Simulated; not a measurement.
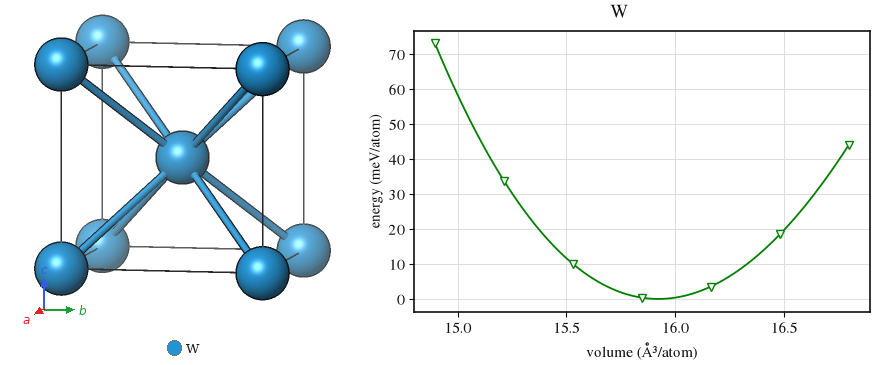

The figure shows the energy against volume for W, space group Im-3m (No. 229). The conventional cell is drawn beside the plot.

Structure:
```
CELL_PARAMETERS angstrom
-1.58234 1.58234 1.58234
1.58234 -1.58234 1.58234
1.58234 1.58234 -1.58234
ATOMIC_POSITIONS crystal
W 0.00000 0.00000 0.00000
```

Calculation: plane-wave DFT, no spin polarisation; energies at scaled volumes of the given cell, shape and fractions fixed, counted from the fit's minimum, third-order Birch-Murnaghan fit. Level: r2SCAN.

| setting | value |
| --- | --- |
| k mesh | 12×12×12 |
| occupations | Fermi–Dirac |
| smearing width | 0.05 eV |
| potentials | built-in PAW |
| wave cutoff | 500 eV |
| density cutoff | 2000 eV |

This calculation gives: equilibrium volume 15.92 Å³/atom and bulk modulus 319 GPa.

Now the level changes from r2SCAN to LDA. The second calculation uses wave cutoff 420.0 eV. Predict the effect.

The equilibrium volume falls from 15.92 to 15.40 Å³/atom (−3.3 %) and the bulk modulus rises from 319 to 327 GPa (+2.5 %).

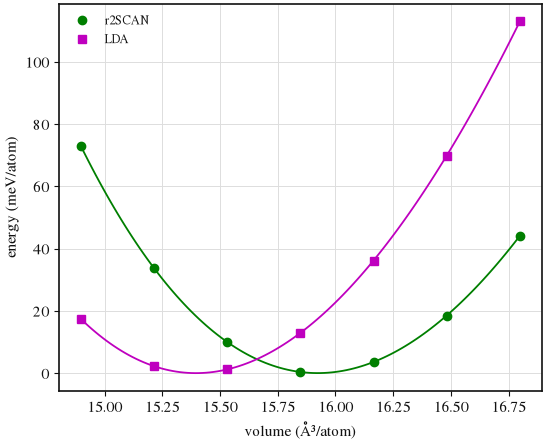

The two results together.

V0 and the bulk modulus come from third-order Birch–Murnaghan fits.

Wall time of the runs: LDA single point (7 runs), 0.47 to 0.62 s each; r2SCAN single point (7 runs), 0.89 to 1.1 s each; LDA equation of state, 3.6 s; r2SCAN equation of state, 7.5 s. They ran on 2 threads of Arm Neoverse V2. The times give a sense of scale, and aren't a controlled comparison. The hosts were shared, so the times are rough. The program was a development build.
